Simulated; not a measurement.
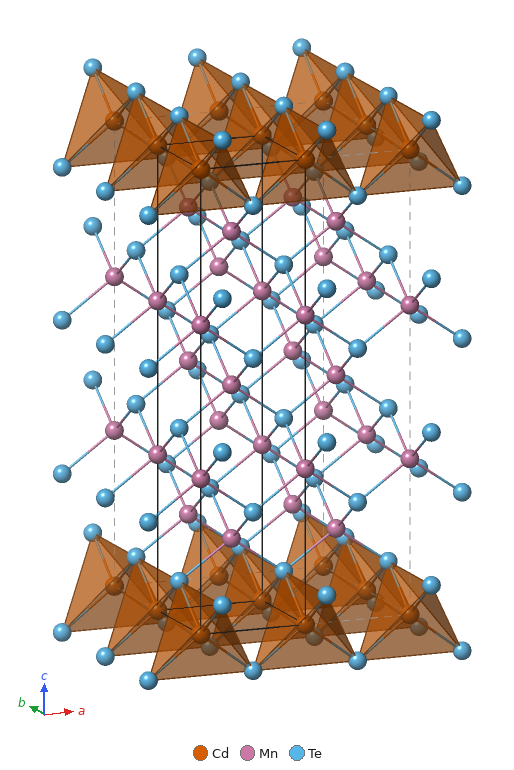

The image is a polyhedral drawing of a crystal, viewed slightly off an axis. The structure is repeated 2×2×1 times; solid lines mark one conventional unit cell. A few atoms beyond the faces are included. Cell: a = 4.534 Å, b = 4.534 Å, c = 19.165 Å, α = 90.00°, β = 90.00°, γ = 90.00°.

What is this?

- Formula: Mn$_{5}$CdTe$_{6}$.
- The atoms follow space group P-4m2 (No. 115); the Bravais lattice is primitive tetragonal.
- Atoms per cell: 12 (5 Mn, 1 Cd, 6 Te).
- The polyhedra are CdTe4 tetrahedra; they share corners.
- Cd bonds to four Te in a tetrahedral arrangement at about 2.8 Å. Mn is coordinated by four Te in a tetrahedral arrangement at about 2.7 Å. Te takes three kinds of site: 2g with two Cd and two Mn in a tetrahedral arrangement (about 2.8 Å to Cd, 2.7 Å to Mn); 2g with four Mn in a tetrahedral arrangement at about 2.8 Å; 2g with four Mn in a tetrahedral arrangement at about 2.8 Å.
- The bonds build a three-dimensional framework.

The initial geometry was a structure based on an entry of the Crystallography Open Database. Atoms and cell were optimised with DFT r2SCAN, scalar-relativistic, plane waves, PAW.

Timing: the r2SCAN cell relaxation behind this (12 atoms in its input) needed 12 min on 2 threads of Intel Xeon 6975P-C (Granite Rapids), with a peak memory of 2.8 GiB. The command was `dft run input.yaml --threads 2 --pin off --max-ram 5120MiB --backend cpu --events-out ev --progress --plain --runs-dir out`. The host was shared with other jobs. The program was a development build.
